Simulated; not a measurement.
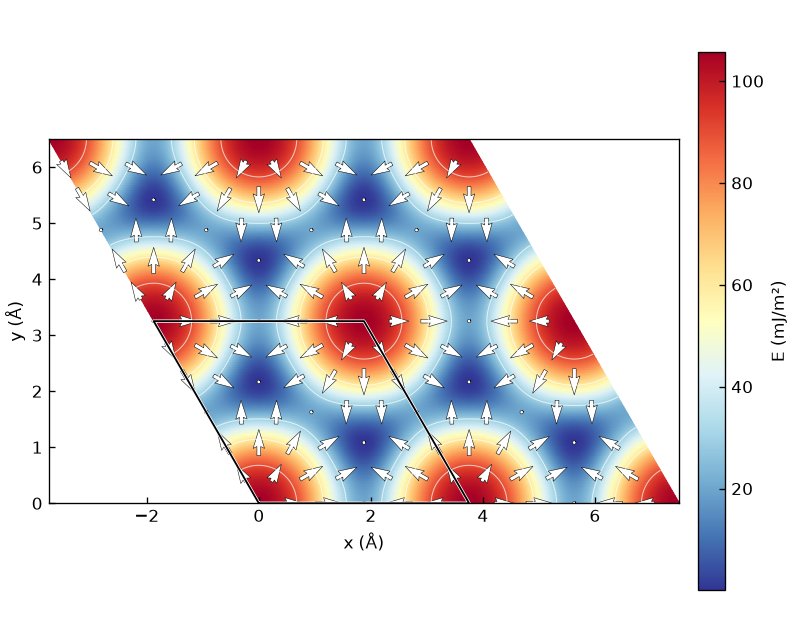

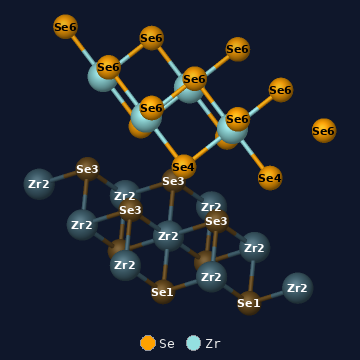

Energy landscape of a bilayer of two ZrSe₂ sheets (1T type), the upper one turned by 180 degrees about the normal (6 atoms in the cell). 
- The upper layer of a bilayer is slid over the lower one; relaxed at each slide: the heights of all atoms; the origin of the map has Se4 above Se3.
- Places are given modulo a cell vector. The map is drawn in real space over the plane of the slide.
- The grid has 6 × 6 points; 7 points were computed and 29 follow by symmetry.
- Energies are in mJ/m², from the lowest grid point.
- Computed with an electronic-structure code, DFT PBE+D3(BJ), scalar-relativistic, plane waves, PAW. Settings: cutoff 420 eV, k-mesh 9×9×1, gaussian smearing 0.05 eV, no spin polarisation.

The picture shows a smooth colour map with a few white contour lines, arrows along the force (downhill), their lengths compressed, the outline of one cell of the 2 × 2 shown. Between grid points the surface is interpolated. The second picture is the structure at the lowest point; the lower layer is drawn fainter.

Question: Where are the wells?

Answer: The lowest grid point is at (2/6, 4/6) of the cell vectors; the map holds 2 wells of about this depth. The highest grid point, (0/6, 0/6) of the cell vectors, lies 106 mJ/m² above the lowest. On the interpolated surface the easiest way out of the lowest well to a well of about the same depth near (4/6, 2/6) of the cell vectors passes a barrier of about 20 mJ/m². Facing atoms of the upper layer at the lowest point: Se above Se of a deeper plane, the Zr behind them above Se; at the highest: Se above Se, the Zr behind them above Zr. The relaxed distance between the facing planes is 2.97 Å at the lowest and 3.46 Å at the highest point.

The input of one point:

```yaml
crystal:
  lattice:
    - [3.7546299552, 0.0, 0.0]
    - [-1.8773149776, 3.251604923, 0.0]
    - [0.0, 0.0, 23.8752163334]
  atoms:
    - { symbol: Se, position: [0.6666666667, 0.3333333333, 0.1884799676] }
    - { symbol: Zr, position: [0.0, 0.0, 0.2552629283] }
    - { symbol: Se, position: [0.3333333333, 0.6666666667, 0.3217889682] }
    - { symbol: Se, position: [0.6666666667, 1.3333333333, 0.4553623528] }
    - { symbol: Zr, position: [1.3333333333, 1.6666666667, 0.521890682] }
    - { symbol: Se, position: [1.0, 1.0, 0.5886717917] }
basis:
  ecutwfc: 420
kpoints:
  mp_grid: { grid: [9, 9, 1] }
hamiltonian:
  xc: pbe
  pseudopotentials: { kind: paw, paw: { folder: soft_1 } }
  dispersion: d3bj
scf:
  occupations: { method: gaussian, width: 0.05 }
output:
  forces: true
  eigenvalues: true
relax:
  adjacent_minimum: "off"
  f_tol: 0.003
  max_steps: 20
  constraints: [{ site: 0 }, { sites: [1, 2, 3, 4, 5], fix: xy }]
efield:
  axis: 3
  dipole_correction: true
  ramp_width: 0.04
```

Time for the 7 points that were run: 17 min on 2 threads of AMD EPYC 7R43 64-Core Processor (Zen 3) (shared host).
